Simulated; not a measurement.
System: CdAu, space group Pmma (No. 51).

Structure:
```yaml
crystal:
  lattice:
    - [4.79450, 0.00000, 0.00000]
    - [0.00000, 3.05080, 0.00000]
    - [0.00000, 0.00000, 4.96930]
  atoms:
    - { symbol: Cd, position: [0.25000, 0.00000, 0.30680] }
    - { symbol: Cd, position: [0.75000, 0.00000, 0.69320] }
    - { symbol: Au, position: [0.25000, 0.50000, 0.81140] }
    - { symbol: Au, position: [0.75000, 0.50000, 0.18860] }
```

One of the inputs:
```
crystal:
  lattice:
    - [4.6992037038, 0.0, 0.0]
    - [0.0, 2.9760223031, 0.0]
    - [0.0, 0.0, 4.8895241787]
  atoms:
    - { symbol: Cd, position: [0.25, 0.0, 0.309225015] }
    - { symbol: Cd, position: [0.75, 0.0, 0.690774985] }
    - { symbol: Au, position: [0.25, 0.5, 0.8130189573] }
    - { symbol: Au, position: [0.75, 0.5, 0.1869810427] }
basis:
  ecutwfc: 420
kpoints:
  mp_grid: { grid: [10, 14, 10] }
hamiltonian:
  xc: pbesol
scf:
  occupations: { method: gaussian, width: 0.1 }
output:
  forces: true
  stress: true
  eigenvalues: true
  write_density: true
  write_potential: true
  elf: true
  volumetric_format: npy
relax:
  adjacent_minimum: "off"
  f_tol: 0.008
  max_steps: 50
  cell: { stress_tol: 0.08, p_target: 8.0 }
```

Command:
```bash
dft run input.yaml --threads 1 --pin off --max-ram 2560MiB --backend cpu --events-out ev --progress --plain --runs-dir out
```

Calculation: volume, enthalpy and cell of a crystal along a series of hydrostatic pressures at zero temperature, keeping its symmetry; changes are against the given cell; the k mesh follows the cell and the gap; plane waves with PAW datasets, Γ-centred k mesh. Level: PBEsol, no spin polarisation.

```
                        setting     value
                    wave cutoff    420 eV
                    occupations  Gaussian
        k mesh at zero pressure  10×14×10
smearing width at zero pressure    0.1 eV
```

What does the calculation give for the volume change and change of a against applied pressure? The applied pressure takes the values −3, 0, 3, 8, 15, 30, 60 GPa.

The volume change falls from 2.84 % at applied pressure −3 GPa to −22.28 % at 60 GPa. The change of a falls from 0.78 % at applied pressure −3 GPa to −7.50 % at 60 GPa. The solid is metallic at every point.

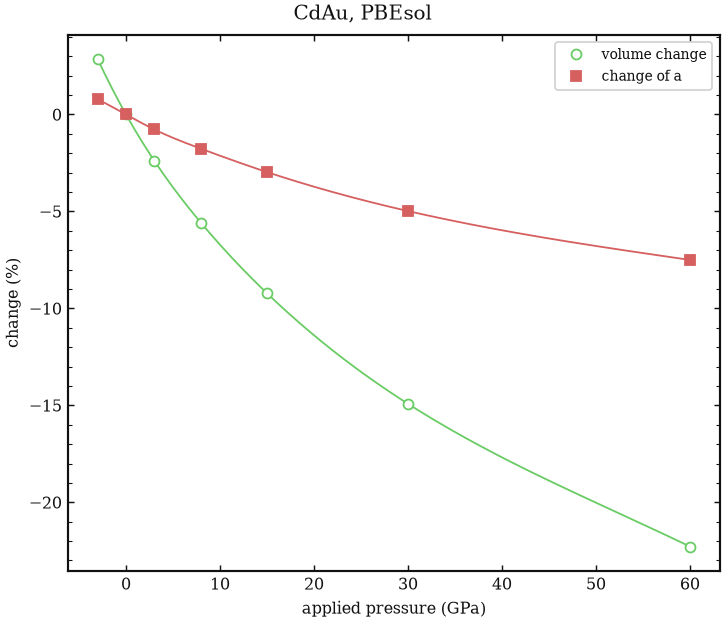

Limits of the calculation: far from the equilibrium volume.

Cost: 7 timed runs behind this (inputs of 4 atoms) needed 2.6 to 10 min of wall time each (median 3.4 min), on one thread of Arm Neoverse V1 or Arm Neoverse V2. For example: PBEsol cell relaxation, 10 min. The hosts were shared, so the times are rough. The program was a development build.
